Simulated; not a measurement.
**What a change does: single-point calculation on MgO**

System: MgO (P6₃/mmc, 4 atoms in the cell).
Method of the first run: DFT PBEsol, scalar-relativistic, plane waves, PAW, no spin polarisation.

The structure derives from a Materials Project entry. Text and figures count atoms from 1; the logs count them from 0 in places.

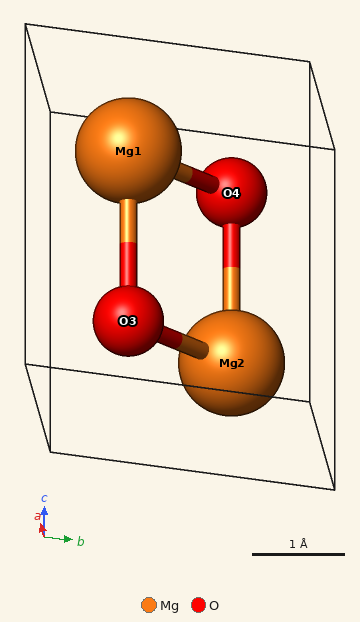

Figure 1. The input geometry (ball-and-stick view of the cell of the calculation, seen at an oblique angle; atoms are numbered from 1 in the order of the input). Near neighbours in the crystal (not all of them lie inside the picture): Mg has 5 O at 1.94 to 1.99 Å; O has 5 Mg at 1.94 to 1.99 Å.

### Input file, the first run
```yaml
crystal:
  lattice:
    - [3.4452386039, 0.0, 0.0]
    - [-1.722619302, 2.9836641531, 0.0]
    - [0.0, 0.0, 3.8780578604]
  atoms:
    - { symbol: Mg, position: [0.66666667, 0.33333333, 0.75] }
    - { symbol: Mg, position: [0.33333333, 0.66666667, 0.25] }
    - { symbol: O, position: [0.66666667, 0.33333333, 0.25] }
    - { symbol: O, position: [0.33333333, 0.66666667, 0.75] }
basis:
  ecutwfc: 420
kpoints:
  mp_grid: { grid: [9, 9, 6] }
hamiltonian:
  xc: pbesol
scf:
  occupations: { method: gaussian, width: 0.02 }
output:
  forces: true
  stress: true
  eigenvalues: true
```

Launched with:
```bash
dft run input.yaml --threads 1 --pin off --max-ram 1331MiB --backend cpu --events-out ev --progress --plain --runs-dir out
```

Hardware: 1 thread of an x86-64 CPU, shared host.

### Output, shortened to warnings, some set-up lines, iterations and results (the first run)
```
Basis set: ecut = 420 eV, 781 PW (Γ), exchange–correlation on 48×48×54 points (8 copies of the dense FFT grid, shifted against one another)
Symmetry: 24 space group operations
k-points: 48 of 486
Initial density: superposition of atomic densities (neutral atoms: chi_scale 0, normalization atom), corrected by the library's trained network
[...]
SCF iter   1: F=—  HF=-4951.158881 eV  |F-HF|=—  |Δ(HF+E_count)|=         —  Δρ=1.50e-2  dr2=7.07e-2  ethr=1.77e-3  ⟨swp⟩=6.1  Hψ=4533  notcnv=0
SCF iter   2: F=—  HF=-4951.141773 eV  |F-HF|=—  |Δ(HF+E_count)|=   1.71e-2  Δρ=7.15e-3  dr2=1.35e-2  ethr=2.21e-4  ⟨swp⟩=2.0  Hψ=1917  notcnv=0
SCF iter   3: F=—  HF=-4951.137499 eV  |F-HF|=—  |Δ(HF+E_count)|=   4.27e-3  Δρ=9.15e-4  dr2=1.28e-4  ethr=4.23e-5  ⟨swp⟩=2.1  Hψ=1497  notcnv=0
SCF iter   4: F=—  HF=-4951.137480 eV  |F-HF|=—  |Δ(HF+E_count)|=   1.91e-5  Δρ=1.53e-4  dr2=3.53e-6  ethr=3.99e-7  ⟨swp⟩=2.1  Hψ=1613  notcnv=0
SCF iter   5: F=—  HF=-4951.137597 eV  |F-HF|=—  |Δ(HF+E_count)|=   1.17e-4  Δρ=1.68e-5  dr2=3.61e-8  ethr=3.13e-10  ⟨swp⟩=3.8  Hψ=4188  notcnv=0
SCF iter   6: F=-4951.137597 eV  HF=-4951.137597 eV  |F-HF|=2.24e-9  |Δ(HF+E_count)|=   1.61e-8  Δρ=3.48e-6  dr2=1.47e-9  ethr=1.13e-10  ⟨swp⟩=2.0  Hψ=3182  notcnv=0
SCF 1 converged in 6 iterations: F = -4951.137597 eV  dr2 = 1.47e-9
SCF converged after 6 iterations
Free energy (F): -4951.137597 eV
Harris-Foulkes:  -4951.137597 eV  (|F-HF|=2.24e-9)
Internal energy: -4951.137597 eV  (E = F + TS)
E sigma→0 (E₀):  -4951.137597 eV
Fermi energy:    9.016366 eV
--- Per-component energies (eV) ---
  E_band       = -607.826304
  E_kinetic    = 515.289044
  E_local      = -3561.860334  (includes V_loc(G=0)·N_el)
  E_nonlocal   = 288.316507
  E_hartree    = 1270.059623
  E_xc         = -209.118819
  E_vxc        = -269.493767  (∫ρ·V_xc dr)
  E_paw        = -865.457781  (= ΣΔE_a)
  E_vpaw       = -120.201945  (= ΣTr[D̂ρ^β])
  E_aug_tail   = 0.004955  (compensation charges beyond the density's cutoff)
  E_ewald      = -2388.559092
  E_core_change = 0.188300  (= ΣΔE_core)
  E_smearing   = -0.000000  (= −TS)
  E_closure    = -0.000000  (closes the sum)
  Σ components = -4951.137597   (vs F -4951.137597, Δ=0.00e0)
--- Forces (eV/Å), atoms counted from 1 ---
  atom   1  Mg    -0.00000000     0.00000000     0.00000000
  atom   2  Mg     0.00000000    -0.00000000    -0.00000000
  atom   3  O     -0.00000000    -0.00000000     0.00000000
  atom   4  O      0.00000000     0.00000000    -0.00000000
  max |Σ_I F_I| component: 4.05e-17 eV/Å
--- Stress (GPa, compression-positive) ---
       11.762068      -0.000000      -0.000000
       -0.000000      11.762068       0.000000
       -0.000000       0.000000      34.701117
  P = ⅓ Tr σ = 19.4084 GPa (194.084 kbar)
```

For the second run the input was changed thus:
```diff
-    - [3.4452386039, 0.0, 0.0]
-    - [-1.722619302, 2.9836641531, 0.0]
-    - [0.0, 0.0, 3.8780578604]
+    - [3.5182084926, 0.0, 0.0]
+    - [-1.7591042463, 3.0468579304, 0.0]
+    - [0.0, 0.0, 4.2161867363]
-  xc: pbesol
+  xc: lda
+  populations: true
```

What does this change do to the results?

The total energies belong to different methods, so their difference says nothing on which is more stable or more accurate. The gap on the mesh goes from 3.84 to 3.20 eV. The pressure goes from 19.41 to −7.25 GPa. The volume per atom goes from 9.97 to 11.30 Å³. The functional changes from PBEsol to LDA. The number of SCF iterations is the same. The plane waves at Γ go from 781 to 885.

### Output, shortened to warnings, some set-up lines, iterations and results (the second run)
```
Basis set: ecut = 420 eV, 885 PW (Γ)
Symmetry: 24 space group operations
k-points: 48 of 486
Initial density: superposition of atomic densities (neutral atoms: chi_scale 0, normalization atom), corrected by the library's trained network
[...]
SCF iter   1: F=—  HF=-4919.793519 eV  |F-HF|=—  |Δ(HF+E_count)|=         —  Δρ=1.63e-2  dr2=1.02e-1  ethr=1.77e-3  ⟨swp⟩=6.0  Hψ=4494  notcnv=0
SCF iter   2: F=—  HF=-4919.759796 eV  |F-HF|=—  |Δ(HF+E_count)|=   3.37e-2  Δρ=4.63e-3  dr2=2.96e-3  ethr=3.20e-4  ⟨swp⟩=2.2  Hψ=1800  notcnv=0
SCF iter   3: F=—  HF=-4919.758170 eV  |F-HF|=—  |Δ(HF+E_count)|=   1.63e-3  Δρ=1.78e-3  dr2=9.02e-4  ethr=9.24e-6  ⟨swp⟩=2.0  Hψ=1826  notcnv=0
SCF iter   4: F=—  HF=-4919.757863 eV  |F-HF|=—  |Δ(HF+E_count)|=   3.07e-4  Δρ=4.23e-4  dr2=5.16e-5  ethr=2.82e-6  ⟨swp⟩=2.0  Hψ=1727  notcnv=0
SCF iter   5: F=—  HF=-4919.757854 eV  |F-HF|=—  |Δ(HF+E_count)|=   9.89e-6  Δρ=5.20e-5  dr2=6.15e-7  ethr=1.61e-7  ⟨swp⟩=2.0  Hψ=1334  notcnv=0
SCF iter   6: F=-4919.757854 eV  HF=-4919.757854 eV  |F-HF|=7.95e-10  |Δ(HF+E_count)|=   1.52e-7  Δρ=3.12e-6  dr2=3.62e-9  ethr=3.13e-10  ⟨swp⟩=5.0  Hψ=3897  notcnv=0
SCF 1 converged in 6 iterations: F = -4919.757854 eV  dr2 = 3.62e-9
SCF converged after 6 iterations
Free energy (F): -4919.757854 eV
Harris-Foulkes:  -4919.757854 eV  (|F-HF|=7.95e-10)
Internal energy: -4919.757854 eV  (E = F + TS)
E sigma→0 (E₀):  -4919.757854 eV
Fermi energy:    7.136181 eV
--- Per-component energies (eV) ---
  E_band       = -661.946655
  E_kinetic    = 506.528678
  E_local      = -3675.595581  (includes V_loc(G=0)·N_el)
  E_nonlocal   = 291.250536
  E_hartree    = 1305.206418
  E_xc         = -205.877194
  E_vxc        = -265.688031  (∫ρ·V_xc dr)
  E_paw        = -835.976040  (= ΣΔE_a)
  E_vpaw       = -128.859284  (= ΣTr[D̂ρ^β])
  E_aug_tail   = 0.005088  (compensation charges beyond the density's cutoff)
  E_ewald      = -2305.794560
  E_core_change = 0.494802  (= ΣΔE_core)
  E_smearing   = -0.000000  (= −TS)
  E_closure    = 0.000000  (closes the sum)
  Σ components = -4919.757854   (vs F -4919.757854, Δ=0.00e0)
--- Forces (eV/Å), atoms counted from 1 ---
  atom   1  Mg     0.00000000     0.00000000     0.00000000
  atom   2  Mg     0.00000000    -0.00000000     0.00000000
  atom   3  O      0.00000000     0.00000000     0.00000000
  atom   4  O      0.00000000    -0.00000000     0.00000000
  max |Σ_I F_I| component: 3.47e-18 eV/Å
--- Stress (GPa, compression-positive) ---
       -7.088896       0.000000       0.000000
        0.000000      -7.088896       0.000000
        0.000000       0.000000      -7.568121
  P = ⅓ Tr σ = -7.2486 GPa (-72.486 kbar)
--- Löwdin populations: 4 sites ---
  site symbol       q [e]
     0     Mg      8.4753
     1     Mg      8.4753
     2      O      7.3735
     3      O      7.3735
  spilling = 0.009449 (of n_electrons = 32.000000)
```

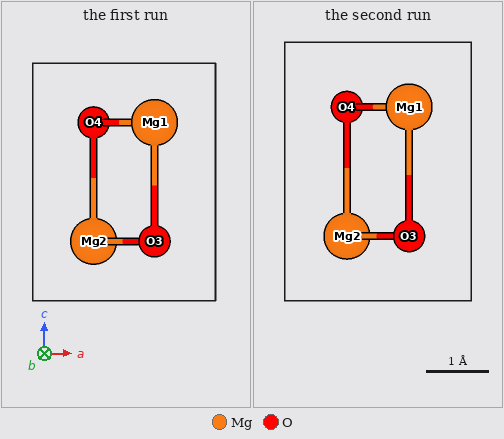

Figure 2. The two input geometries at one scale (ball-and-stick view of the cell of the calculation, along the b axis). No atom moves by more than 0.005 Å relative to the cell. Cell: a = b 3.445 → 3.518 Å (+2.1 %), c 3.878 → 4.216 Å (+8.7 %). Volume +13.4 %. Among the contacts that change: Mg1–O3 1.939 → 2.108 Å, Mg1–O4 1.989 → 2.031 Å.

### The two runs side by side

```tsv
quantity	the first run	the second run
outcome	converged	converged
free energy per atom (eV)	−1237.7844	−1229.9395
gap on the mesh (eV)	3.84	3.20
pressure (GPa)	19.41	−7.25
volume per atom (Å³)	9.97	11.30
largest force (eV/Å)	0.000	0.000
SCF iterations	6	6
irreducible k-points	48	48
plane waves at Γ	781	885
wall time (shared host)	1.7 s	2 s
```

For the second run: The cell is under a tension of 7.2 GPa at this level, so it is not at its equilibrium volume.
